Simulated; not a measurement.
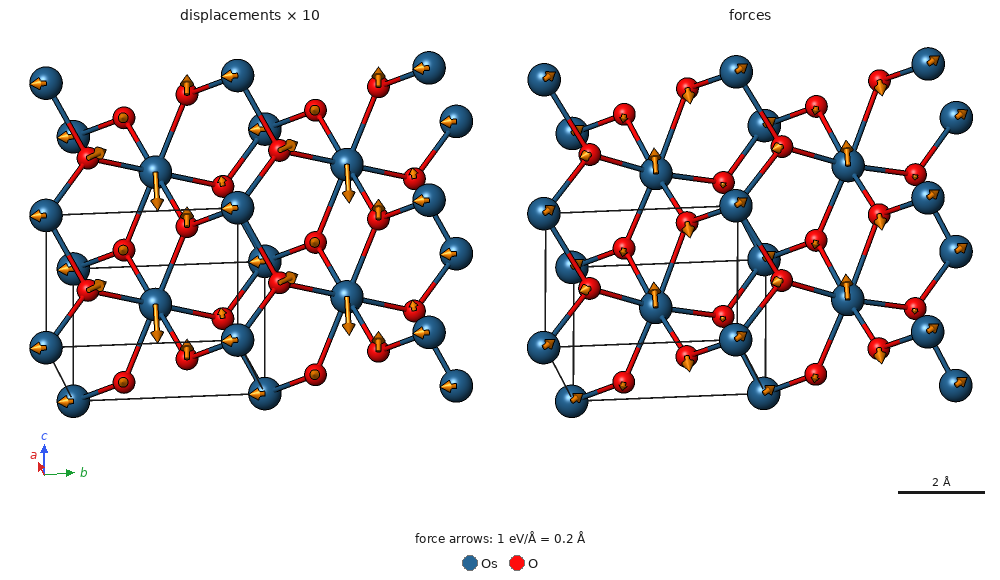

Left: crystalline OsO$_{2}$ (built on the OsO2-type type), with orange arrows for the displacements applied to it (without the part that the change of the cell carries along). Right: the displaced structure with the computed forces. Besides, the cell is strained by +1.3 % roughly along c, +0.5 % along [3 −3 1], −0.3 % along [3 2 −1] (volume +1.5 %). The picture is a ball-and-stick view of the cell of the calculation, repeated 1 × 2 × 2 with one cell outlined, seen from a free direction.

All numbers below come from an electronic-structure code, DFT PBE, scalar-relativistic, plane waves, PAW. Set-up: plane-wave cutoff 420 eV; k-point mesh 6 × 6 × 10; occupations gaussian; smearing width 0.05 eV; collinear spin.

> Where do the forces point?

Atoms are displaced by up to 0.10 Å (root mean square over those that move 0.06 Å) relative to the cell. No relaxation follows. Some distances before and after: O–Os 2.017 → 1.896 to 2.147 Å, O–Os 1.964 → 1.922 to 1.994 Å. The space group (tolerance 0.01 Å) goes from P4_2/mnm (No. 136) to P1 (No. 1). Energy change: +58.9 meV per atom. Pressure: 0.0 GPa before, −2.0 GPa after. The principal stresses (compression positive) are 2.5 GPa roughly along [1 1 −1], −2.3 GPa along [1 −1 0], −6.3 GPa roughly along [1 1 3]. The largest force is 3.4 eV/Å, on an Os atom. The forces mostly point back along the displacements (cosine −0.93). It is metallic before and after.

Wall-clock times with 6 atoms in the input: PBE cell relaxation, 27 s; PBE single point, 42 s. They ran on 4 threads of Arm Neoverse V1. Launch command: `dft run input.yaml --threads 4 --pin off --max-ram 7168MiB --backend cpu --events-out ev --progress --plain --runs-dir out`. The times give a sense of scale, and aren't a controlled comparison. The hosts were shared, and the program was a development build.
